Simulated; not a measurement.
**Single-point calculation, with input and output: Ta$_{15}$N$_{17}$ (part 1 of 3)**

Ta$_{15}$N$_{17}$ (slab, 32 atoms in the cell), computed with DFT PBEsol, scalar-relativistic, plane waves, PAW, no spin polarisation.

The structure derives from an entry of the Crystallography Open Database. It belongs to a series of runs on one base structure; here: (1 1 0) slab cut from the bulk.

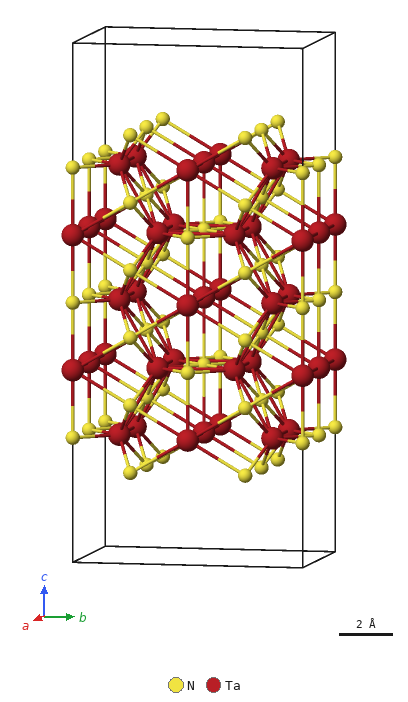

Figure 1. The input geometry (ball-and-stick view of the 2 × 1 repeat of the cell, with the vacuum cut short, seen slightly off an axis). An atom can appear more than once, as a periodic image.

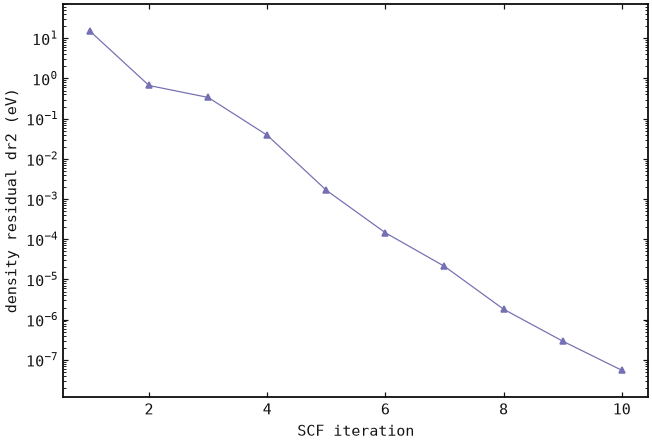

Figure 2. Convergence of the self-consistent field: density residual dr2 against the SCF iteration. The residual falls at every step.

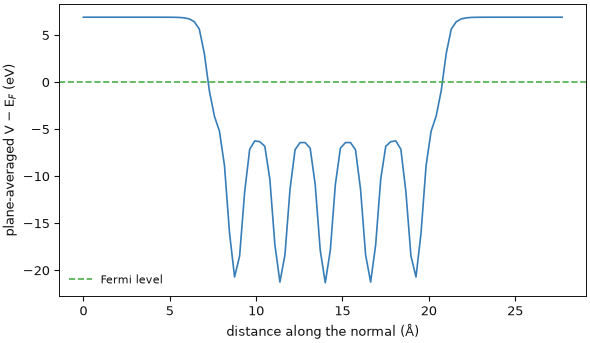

Figure 3. Plane average of the electrostatic potential energy of an electron across the cell, from the Fermi level. The vacuum level lies 6.91 eV above the Fermi level.

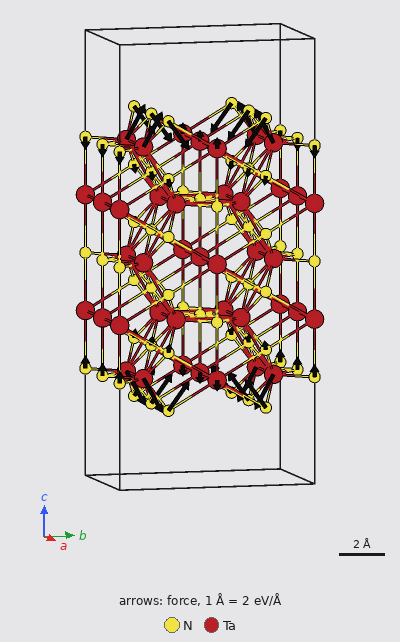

Figure 4. Forces on the atoms as black arrows (ball-and-stick view of the 2 × 1 repeat of the cell, with the vacuum cut short, seen slightly off an axis); the smallest are left out. The largest act on Ta4, Ta5, Ta28, Ta29 (3.63 eV/Å); N1, N2, N31, N32 (3.31 eV/Å); N6, N30 (1.20 eV/Å). Atoms are counted from 1 in the order of the input and aren't labelled in the picture. The geometry is not a stationary point of this energy.

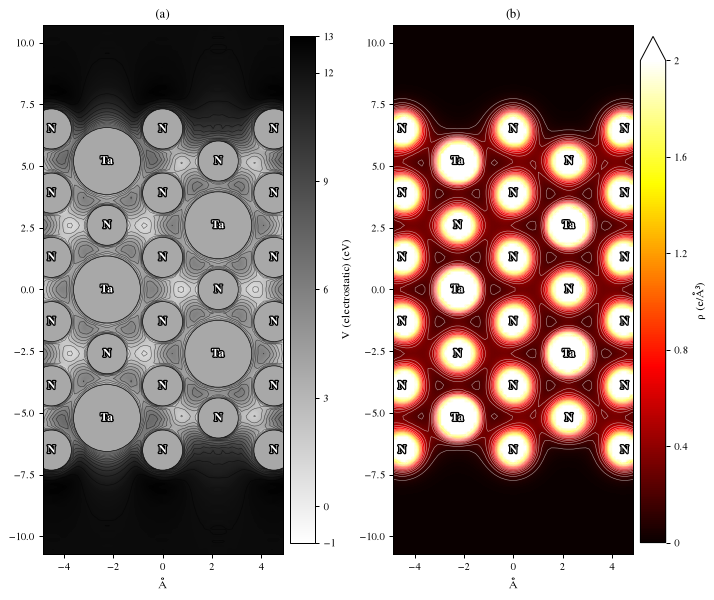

Figure 5. (a) electrostatic potential (local pseudopotential plus Hartree) felt by an electron; (b) valence electron density on the (100) plane of the calculation cell, a cut from vacuum to vacuum. Grey discs, where drawn, cover atomic cores. Atoms in the plane: N and Ta. The density dies away to nearly zero in the vacuum. In a PAW calculation such maps are meaningful between the atoms, not at the nuclei.

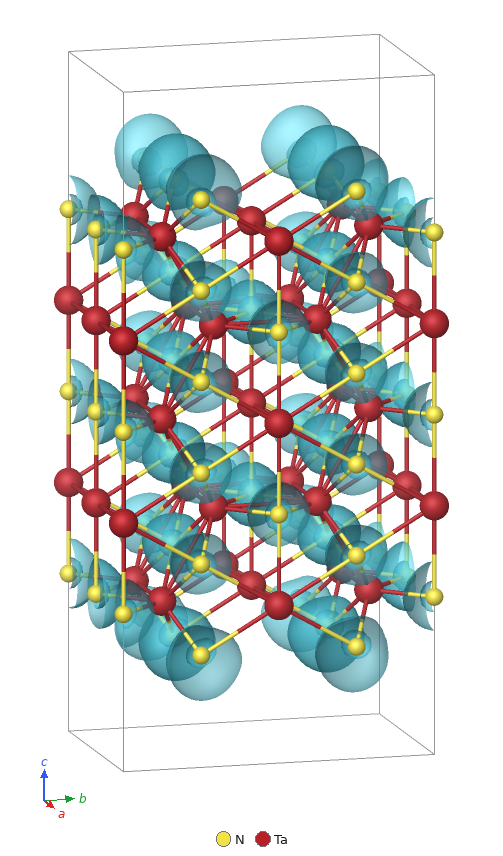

Figure 6. Isosurface of the electron localisation function at 0.65 (cyan), seen slightly off an axis. Only the valence region is drawn (cores and ρ < 0.01 e/Å³ removed). Sticks mark near contacts. Along the contacts the grid gives the following. Ta–N (2.09 Å): the ELF is about 0.25 at the midpoint; no shared pair; the contact is polar. Ta–Ta (2.90 Å): the ELF is about 0.15 at the midpoint (no shared electron pair).

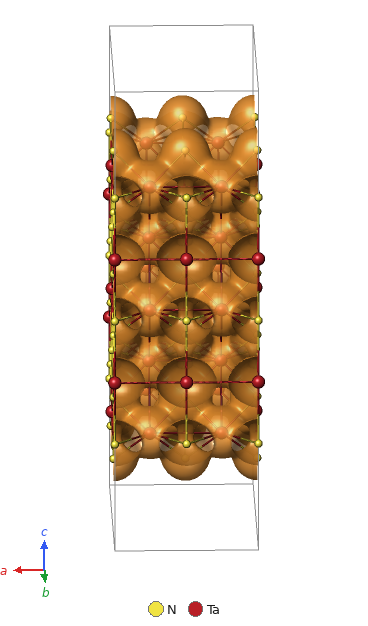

Figure 7. Isosurface of the valence electron density at 0.4 e/Å³ (orange), seen at an oblique angle. Sticks mark near contacts. At this value the density is joined into sheets; it holds about 85 % of the electrons treated as valence (semicore included). It is pinched off along the Ta–Ta (2.90 Å) and Ta–Ta (3.00 Å) contacts. On the grid the lowest density along these lines, outside the cores, is 0.74 e/Å³ (Ta–N, 2.09 Å), 0.3 e/Å³ (Ta–Ta, 2.90 Å) and 0.26 e/Å³ (Ta–Ta, 3.00 Å).

These pictures come from the run below.

**The input**
```yaml
crystal:
  lattice:
    - [2.9035873959, 0.0, 0.0]
    - [0.0, 9.0154793236, 0.0]
    - [0.0, 0.0, 28.0127235358]
  atoms:
    - { symbol: "N", position: [0.0, 0.75, 0.2677354806] }
    - { symbol: "N", position: [0.0, 0.25, 0.2677354806] }
    - { symbol: Ta, position: [0.0, 0.5, 0.3141883845] }
    - { symbol: Ta, position: [0.5, 0.1666666667, 0.3141883845] }
    - { symbol: Ta, position: [0.5, 0.8333333333, 0.3141883845] }
    - { symbol: "N", position: [0.0, 0.0, 0.3141883845] }
    - { symbol: "N", position: [0.0, 0.25, 0.3606412884] }
    - { symbol: "N", position: [0.0, 0.75, 0.3606412884] }
    - { symbol: Ta, position: [0.0, 0.0, 0.4070941923] }
    - { symbol: Ta, position: [0.5, 0.6666666667, 0.4070941923] }
    - { symbol: Ta, position: [0.5, 0.3333333333, 0.4070941923] }
    - { symbol: "N", position: [0.0, 0.5, 0.4070941923] }
    - { symbol: "N", position: [0.0, 0.75, 0.4535470961] }
    - { symbol: "N", position: [0.0, 0.25, 0.4535470961] }
    - { symbol: Ta, position: [0.0, 0.5, 0.5] }
    - { symbol: Ta, position: [0.5, 0.1666666667, 0.5] }
    - { symbol: Ta, position: [0.5, 0.8333333333, 0.5] }
    - { symbol: "N", position: [0.0, 0.0, 0.5] }
    - { symbol: "N", position: [0.0, 0.25, 0.5464529039] }
    - { symbol: "N", position: [0.0, 0.75, 0.5464529039] }
    - { symbol: Ta, position: [0.0, 0.0, 0.5929058077] }
    - { symbol: Ta, position: [0.5, 0.6666666667, 0.5929058077] }
    - { symbol: Ta, position: [0.5, 0.3333333333, 0.5929058077] }
    - { symbol: "N", position: [0.0, 0.5, 0.5929058077] }
    - { symbol: "N", position: [0.0, 0.75, 0.6393587116] }
    - { symbol: "N", position: [0.0, 0.25, 0.6393587116] }
    - { symbol: Ta, position: [0.0, 0.5, 0.6858116155] }
    - { symbol: Ta, position: [0.5, 0.1666666667, 0.6858116155] }
    - { symbol: Ta, position: [0.5, 0.8333333333, 0.6858116155] }
    - { symbol: "N", position: [0.0, 0.0, 0.6858116155] }
    - { symbol: "N", position: [0.0, 0.25, 0.7322645194] }
    - { symbol: "N", position: [0.0, 0.75, 0.7322645194] }
basis:
  ecutwfc: 420
kpoints:
  mp_grid: { grid: [12, 4, 1] }
hamiltonian:
  xc: pbesol
scf:
  occupations: { method: gaussian, width: 0.1 }
output:
  forces: true
  stress: true
  eigenvalues: true
  write_density: true
  write_potential: true
  elf: true
  volumetric_format: npy
efield:
  axis: 3
  dipole_correction: true
  ramp_width: 0.04
```

Launch command:
```bash
dft run input.yaml --threads 4 --pin off --max-ram 10240MiB --backend cpu --events-out ev --progress --plain --runs-dir out
```

**The program's output**
```
Engine: dft, x86_64-unknown-linux-gnu
Pseudopotentials: kind: paw
Pseudopotential: N, paw, valence charge 5, recommended cutoff 420 eV (normal), N.paw
Pseudopotential: Ta, paw, valence charge 13, recommended cutoff 420 eV (normal), Ta.paw
Functional definition: PBEsol
  exchange = pbesol_x
  correlation = pbesol_c
Crystal: 32 atoms, lattice volume = 733.296 Å³
Basis set: ecut = 420 eV, 14267 PW (Γ), exchange–correlation on 40×128×384 points (8 copies of the dense FFT grid, shifted against one another)
Bands: 172, of which v1, the nominal top of the filled ones, is band 140 counted from 1 (139 counted from 0)
Symmetry: 4 space group operations
k-points: 21 of 48
Non-local potential: N, projectors of the file, l = 0: 2, l = 1: 2, l = 2: 1
Non-local potential: Ta, projectors of the file, l = 0: 3, l = 1: 2, l = 2: 2, l = 3: 1
PAW form: soft (Blöchl's): semilocal exchange-correlation on the pseudo side does not see the compensation charge
PAW frozen core: N, regenerated for the run's functional, and the local potential with it (the file was generated under x = pbe(κ = 0.804, μ = 0.2195149727645171), c = pbe(β = 0.06672455060314922))
PAW frozen core: Ta, regenerated for the run's functional, and the local potential with it (the file was generated under x = pbe(κ = 0.804, μ = 0.2195149727645171), c = pbe(β = 0.06672455060314922))
PAW one-centre angular grid: N, 110 points (default); XC on 64 Gauss nodes
PAW one-centre angular grid: Ta, 590 points (default); XC on 64 Gauss nodes
Initial density: superposition of atomic densities (neutral atoms: chi_scale 0, normalization atom), corrected by the library's trained network
Initial wavefunctions: pseudopotential atomic-orbital guess
Functional: x = pbesol(κ = 0.804, μ = 0.12345679012345678), c = pbesol(β = 0.046)
```

The PBEsol single point behind this (32 atoms in its input) took 2.6 min (wall time) on 4 threads of Intel Xeon Platinum 8375C (Ice Lake), with a peak memory of 3.6 GiB. The host was shared, and the program was a development build.
